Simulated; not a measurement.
# Calculations on Si

**1. Scan**

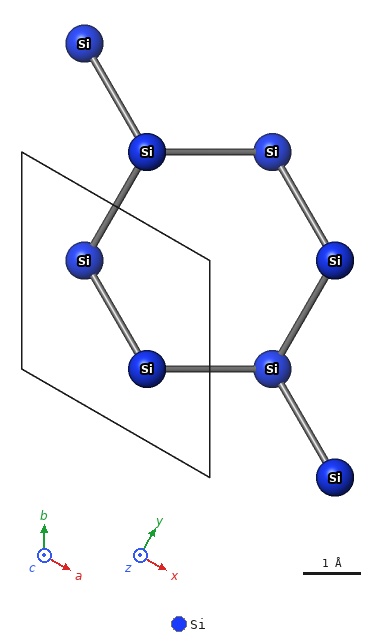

Energy scan for a crystal of Si (P6_3/mmc), in which the cell is strained along y alone, with the atoms kept at their fractional coordinates. x, y and z are the Cartesian axes of the input. The picture shows the reference cell. A ball-and-stick model of the cell of the calculation, repeated 2 × 2 × 1 with one cell outlined, seen along the c axis.

Theory: DFT PBE, scalar-relativistic, plane waves, PAW. Set-up: plane-wave cutoff 420 eV; k-point mesh 12 × 12 × 6; occupations gaussian; smearing width 0.05 eV; no spin polarisation. Energies (free energies at the smearing named) are counted from the cell as listed in its source, which wasn't relaxed.

The input:
```yaml
crystal:
  lattice:
    - [3.8313174605, 0.0, 0.0]
    - [-1.9156587303, 3.3180182508, 0.0]
    - [0.0, 0.0, 6.3326220002]
  atoms:
    - { symbol: Si, position: [0.3333333333, 0.6666666667, 0.0630095] }
    - { symbol: Si, position: [0.6666666667, 0.3333333333, 0.5630095] }
    - { symbol: Si, position: [0.3333333333, 0.6666666667, 0.4369905] }
    - { symbol: Si, position: [0.6666666667, 0.3333333333, 0.9369905] }
basis:
  ecutwfc: 420
kpoints:
  mp_grid: { grid: [12, 12, 6] }
hamiltonian:
  xc: pbe
scf:
  occupations: { method: gaussian, width: 0.05 }
output:
  forces: true
  stress: true
  eigenvalues: true
```

Launched with:
```bash
dft run input.yaml --threads 1 --pin off --max-ram 2560MiB --backend cpu --events-out ev --progress --plain --runs-dir out
```

Give the energy at each point (the strain: −0.1500, −0.1125, −0.0750, −0.0375, 0.0000, 0.0375, 0.0750, 0.1125, 0.1312, 0.1500).

Answer.
```csv
strain,ΔE (meV/atom)
−0.1500,469
−0.1125,247
−0.0750,106
−0.0375,28
0.0000,0
0.0375,11
0.0750,52
0.1125,115
0.1312,152
0.1500,193
```

Of the computed points the lowest is at the strain 0.00, 0 meV/atom. The unrelaxed reference is under a pressure of 1.4 GPa, which tilts the curve. The distortion takes the space group from P6_3/mmc to Cmcm. At the strain −0.15 the cell of the drawing goes b 3.831 → 3.409 Å, γ 120.0° → 124.2°. The band gap on the mesh, 0.42 eV in the reference, closes at −0.15, −0.1125, −0.075, 0.1125, 0.1312, 0.15.

**2. Scan**

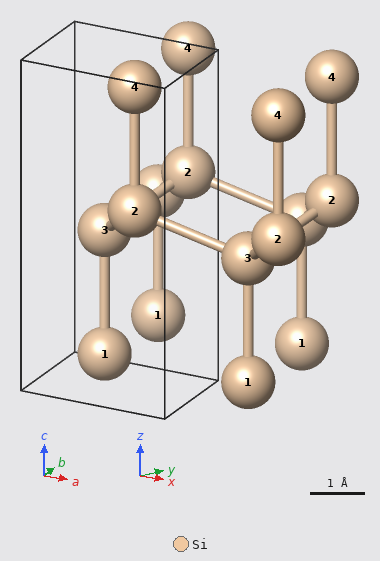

Energy scan for crystalline Si (P6_3/mmc), in which the cell is strained equally along x and y and separately along z, with the atoms kept at their fractional coordinates. x, y and z are the Cartesian axes of the input. The picture shows the reference cell. Style: ball-and-stick. Shown: the cell of the calculation, repeated 2 × 2 × 1 with one cell outlined, slightly off an axis.

Theory: DFT PBE, scalar-relativistic, plane waves, PAW. (plane-wave cutoff 420 eV; k-point mesh 12 × 12 × 6; occupations gaussian; smearing width 0.05 eV; no spin polarisation). Energies (free energies at the smearing named) are counted from the cell as listed in its source, which wasn't relaxed.

```
Si
1.0
     3.83132    0.00000    0.00000
    -1.91566    3.31802    0.00000
     0.00000    0.00000    6.33262
Si
4
Cartesian
  0.0000 2.2120 0.3990
  1.9157 1.1060 3.5653
  0.0000 2.2120 2.7673
  1.9157 1.1060 5.9336
```

**Predict the energy profile on a grid with rows −0.080, −0.040, 0.000, 0.040, 0.080 and columns −0.080, −0.040, 0.000, 0.040, 0.080 (strain along x and y; strain along z).**

Rows: strain along x and y; columns: strain along z; values in meV/atom.

```csv
,−0.080,−0.040,0.000,0.040,0.080
−0.080,484,353,292,281,306
−0.040,235,118,73,78,118
0.000,141,35,0,15,64
0.040,161,62,33,53,107
0.080,259,165,140,163,219
```

In pairs of (strain along x and y; strain along z): the lowest computed point lies at (0.000, 0.000) (0 meV/atom), the highest at (−0.080, −0.080) (484 meV/atom).  Over the ranges scanned the energy rises more along the first axis, the in-plane strain. The pressure runs from −11.8 GPa at (0.080, 0.080) to 40.7 GPa at (−0.080, −0.080). The band gap on the mesh, 0.42 eV in the reference, closes at 9 of the 25 computed points.

As a map, interpolated between the computed points (dots):

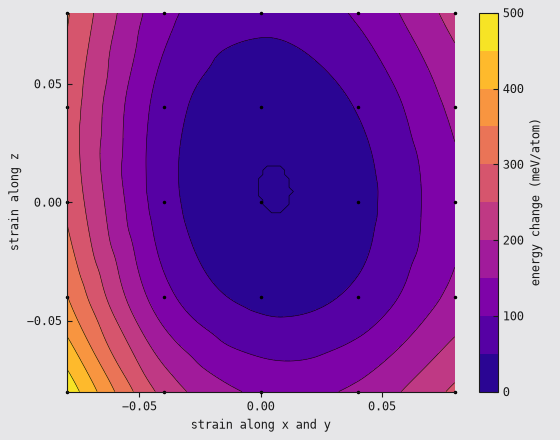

**3. Energy map**

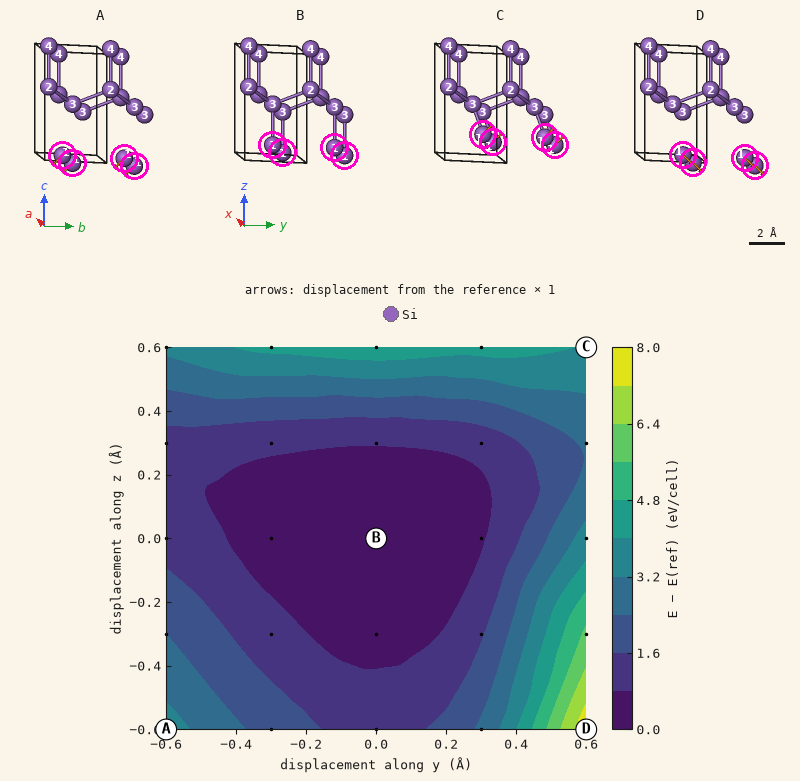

A crystal of Si (P6_3/mmc): Si1 (one in each cell of 4 atoms) is moved over the plane of the Cartesian directions y and z, all else fixed. The map is interpolated between the computed points (dots). The lettered frames are marked on it. The picture is a ball-and-stick view of the cell of the calculation, repeated 2 × 2 × 1 with one cell outlined, seen nearly along the normal of the scanned plane. The ringed atoms are those of the scanned coordinates. Orange arrows: displacements from the reference.

Theory: DFT PBE, scalar-relativistic, plane waves, PAW. (plane-wave cutoff 420 eV; k-point mesh 12 × 12 × 6; occupations gaussian; smearing width 0.05 eV; no spin polarisation). Energies (free energies at the smearing named) are counted from the cell as listed in its source, which wasn't relaxed.

Question: Describe the energy landscape.

Answer: In pairs of (displacement along y (Å); displacement along z (Å)): the lowest computed point lies at (0.00, 0.00) (0.00 eV/cell), the highest at (0.60, −0.60) (7.77 eV/cell). The band gap on the mesh, 0.42 eV in the reference, closes at 24 of the 25 computed points. The frames lie at A (−0.60, −0.60): 3.54 eV/cell, B (0.00, 0.00): 0.00 eV/cell, C (0.60, 0.60): 3.96 eV/cell, D (0.60, −0.60): 7.77 eV/cell.

Time and hardware: 58 of the runs behind this (PBE single point; inputs of 4 atoms) took 3.8 to 62 s of wall time each (median 14 s), on one thread of Intel Xeon at 2.7 GHz. The hosts were shared, so the times are rough. The program was a development build.
